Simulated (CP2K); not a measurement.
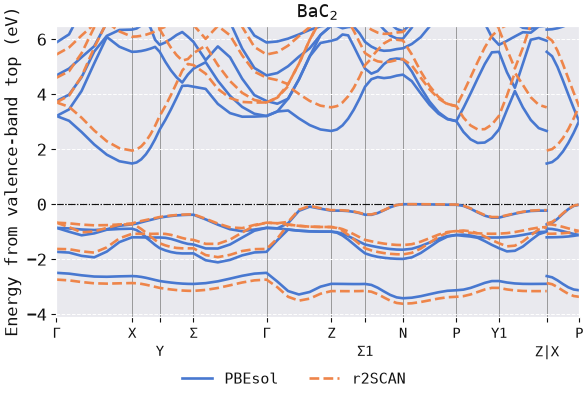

Band structures of BaC2, space group I4/mmm (No. 139), 3 atoms in the primitive cell (a = 4.407 Å, c = 7.269 Å (tetragonal axes)), by two methods on the same cell. Each is counted from its own valence-band top.

### What changes from one method to the other?

PBEsol gives a gap of 1.48 eV along the path and r2SCAN gives a gap of 1.95 eV along the path. Over the top 3 filled bands the two differ by 0.12 eV on average.

Settings. PBEsol: POTENTIAL_UZH Ba GTH-PBE-q10, C GTH-PBE-q4; TZVP-MOLOPT-PBE-GTH basis, no spin polarisation, no spin-orbit coupling, 9×9×9 k mesh, Fermi-Dirac smearing of 0.05 eV (CP2K 2026.2). r2SCAN: POTENTIAL_UZH Ba GTH-SCAN-q10, C GTH-SCAN-q4; TZVP-MOLOPT-SCAN-GTH basis, no spin polarisation, no spin-orbit coupling, 9×9×9 k mesh, Fermi-Dirac smearing of 0.1 eV (CP2K).

In reduced coordinates of the cell that was run, X is (0.5, −0.5, 0), Y is (0.5, −0.5, 0.184), Σ is (0.342, −0.342, 0.342), Z is (0.5, 0.5, −0.5), Σ1 is (0.658, 0.342, −0.342), N is (0.5, 0, 0), P is (0.75, −0.25, −0.25) and Y1 is (0.816, 0.184, −0.5). Bands are joined in order of energy. The basis of atomic orbitals isn't converged, which shifts gaps and empty levels. Spin-orbit coupling is left out, which matters for Ba. LDA, GGA and most meta-GGA functionals understate gaps. The cell comes from a database of computed structures, and whether it is the stable form of this composition wasn't checked. PBEsol: the potentials were made for another functional.

Wall-clock times with 3 atoms in the input: PBEsol band structure, 84 s; r2SCAN band structure, 92 s. They ran on one thread of Arm Neoverse V2. Launch command: `OMP_NUM_THREADS=1 cp2k.psmp -i bac2_bands.inp -o bac2_bands.out`. This isn't a like-for-like benchmark. The hosts were shared with other jobs, which can slow a run.
